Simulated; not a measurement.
# ZrGe2: the cost of one run

Program: an electronic-structure code. Level of theory: DFT PBE, scalar-relativistic, plane waves, PAW. These are calculated values, not measurements.

3 further runs of the same task are left out: 3 set aside as unsound or not needed.

**1. The structure to begin with**

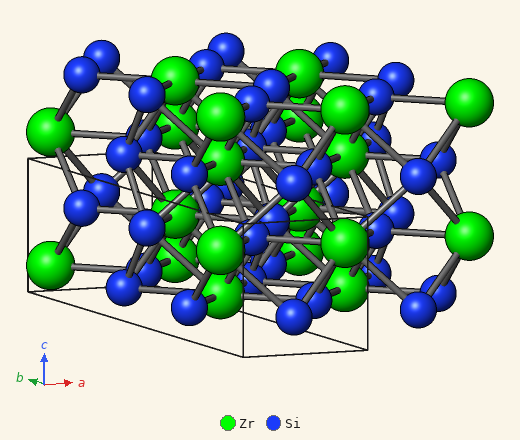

Start, viewed slightly off an axis; zirconium green, silicon blue. 2×1×2 cells are drawn. The cell drawn here is the conventional one.

Coordinates:

```xyz
6
Lattice="1.8526 -7.3940 0.0000 1.8526 7.3940 0.0000 0.0000 0.0000 3.6791" Properties=species:S:1:pos:R:3 pbc="T T T"
Zr    1.8526   -5.8363    2.7593
Zr    1.8526    5.8363    0.9198
Si    1.8526   -0.7852    2.7593
Si    1.8526    0.7852    0.9198
Si    1.8526    3.6924    2.7593
Si    1.8526   -3.6924    0.9198
```

It is the result of an earlier relaxation at this level (volume 16.80 Å³/atom; gap on the mesh: none (metal)).

**2. Si → Ge: the starting cell**

ZrGe2 starts from the relaxed positions of ZrSi2, with all lengths scaled by 1.030, a guess from tabulated radii.

**3. A first look at the start (ZrGe2)**

File input.yaml:

```yaml
crystal:
  lattice:
    - [1.9088977187, -7.6187457715, 0.0]
    - [1.9088977187, 7.6187457715, 0.0]
    - [0.0, 0.0, 3.7908932351]
  atoms:
    - { symbol: Zr, position: [0.8946665385, 0.1053334615, 0.75] }
    - { symbol: Zr, position: [0.1053334615, 0.8946665385, 0.25] }
    - { symbol: Ge, position: [0.5530999461, 0.4469000539, 0.75] }
    - { symbol: Ge, position: [0.4469000539, 0.5530999461, 0.25] }
    - { symbol: Ge, position: [0.2503123056, 0.7496876944, 0.75] }
    - { symbol: Ge, position: [0.7496876944, 0.2503123056, 0.25] }
basis:
  ecutwfc: 420
kpoints:
  mp_grid: { grid: [6, 6, 6] }
hamiltonian:
  xc: pbe
scf:
  occupations: { method: gaussian, width: 0.1 }
output:
  forces: true
  stress: true
  eigenvalues: true
```

Command:

```console
> dft run input.yaml --threads 1 --pin off --max-ram 2560MiB --backend cpu --events-out ev --progress --plain --runs-dir out
```

What time and memory should one allow on 1 thread of Arm Neoverse V1, shared host?

About 16 s, with a peak of 0.49 GiB.
